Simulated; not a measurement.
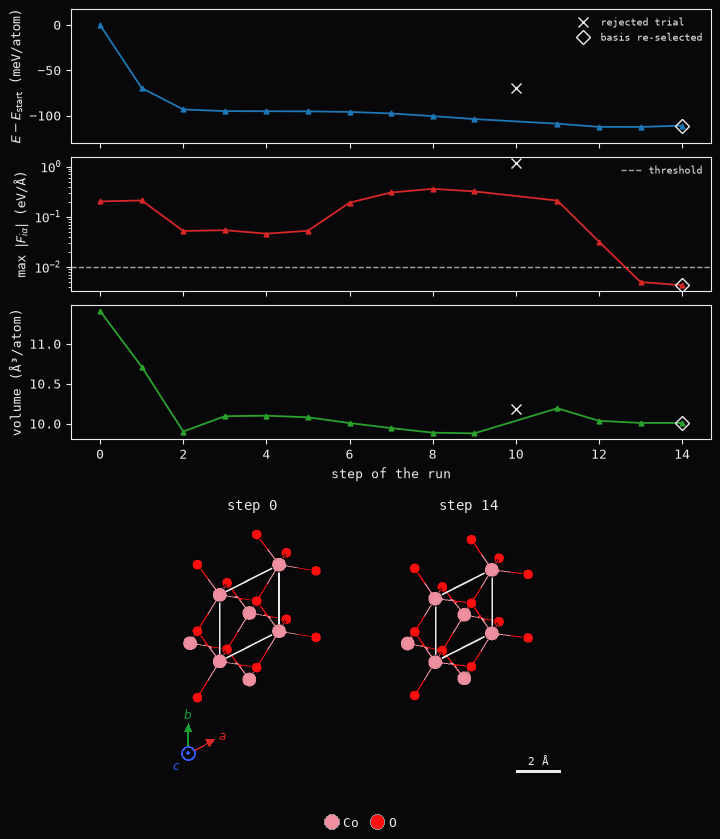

First and last geometry of a relaxation of crystalline CoO (set up in R3m), with the history of the run. A ball-and-stick model of the reduced cell, seen along the c axis. Lengths and directions refer to the drawn axes.

Case: no spin polarisation.

The calculation used an electronic-structure code, DFT r2SCAN, scalar-relativistic, plane waves, PAW.

Input
```yaml
crystal:
  lattice:
    - [1.6022198417, 0.9250420569, 5.1329417806]
    - [-1.6022198417, 0.9250420569, 5.1329417806]
    - [0.0, -1.8500841138, 5.1329417806]
  atoms:
    - { symbol: Co, position: [0.99948773, 0.99948773, 0.99948773] }
    - { symbol: Co, position: [0.49949059, 0.49949059, 0.49949059] }
    - { symbol: O, position: [0.37549553, 0.37549553, 0.37549553] }
    - { symbol: O, position: [0.8755255, 0.8755255, 0.8755255] }
basis:
  ecutwfc: 500
kpoints:
  mp_grid: { grid: [12, 12, 12] }
hamiltonian:
  xc: r2scan
scf:
  occupations: { method: gaussian, width: 0.02 }
output:
  forces: true
  stress: true
  eigenvalues: true
relax:
  adjacent_minimum: "off"
  f_tol: 0.01
  max_steps: 60
  cell: { stress_tol: 0.05 }
```

Launched with:
```bash
dft run input.yaml --threads 1 --pin off --max-ram 2560MiB --backend cpu --events-out ev --progress --plain --runs-dir out
```

> Did the run converge, and what did it change?

It converged. Over 12 accepted moves (14 points after the start) the energy falls by 111 meV per atom. Largest force component: 0.2 eV/Å at the start, 0.0043 eV/Å at the end. The pressure goes from −19.51 to 0.00 GPa. The line search rejected the trial step at point 10 of the run, counted from 0. The SCF was repeated once at an unchanged geometry on a basis and grid sized afresh for the cell, which shifted the energy by 1.5 meV per atom at most. The largest move relative to the cell is that of Co1, 0.12 Å along [−1 −1 3]. By element the largest moves are Co 0.12 Å, O 0.12 Å. The drawn cell changes as follows: a = b 3.204 → 3.062 Å (−4.4 %), c 5.456 → 5.238 Å (−4.0 %); the volume changes by −12.3 %. Near-neighbour distances that change, for instance: Co1–O3 1.963 → 1.812 Å, Co1–O4 1.909 → 1.874 Å, Co2–O4 1.963 → 1.935 Å. Among the angles between lasting bonds that change: Co1–O3–Co2 109.6° → 102.7°, O3–Co1–O4 109.6° → 102.7°, Co1–O3–Co1 109.4° → 115.3°. The space group stays R3m (No. 160). The run took 9.5 min on 1 thread of Intel(R) Xeon(R) Processor @ 2.70GHz (shared host), peak memory 0.63 GiB.

```
step  E − E(0), meV/atom  largest force component, eV/Å  pressure, GPa  volume, Å³/atom                      note
   0                0.00                         0.2018         -19.51           11.411                          
   1              -69.45                         0.2111         -11.06           10.714                          
   2              -93.10                         0.0520           3.89            9.903                          
   3              -94.94                         0.0539          -0.31           10.095                          
   4              -95.07                         0.0460          -0.43           10.101                          
   5              -95.17                         0.0526          -0.02           10.081                          
   6              -95.84                         0.1908           1.48           10.009                          
   7              -97.50                         0.3042           2.79            9.946                          
   8             -100.46                         0.3597           3.92            9.889                          
   9             -103.71                         0.3197           3.93            9.880                          
  10              -69.75                         1.1778          -4.42           10.186                  rejected
  11             -108.83                         0.2098          -3.21           10.194                          
  12             -112.32                         0.0319          -0.53           10.037                          
  13             -112.41                         0.0050           0.03           10.011                          
  14             -110.94                         0.0043           0.00           10.011  same geometry, new basis
```

Limits of the set-up: an element that often carries a moment was run without spin polarisation.
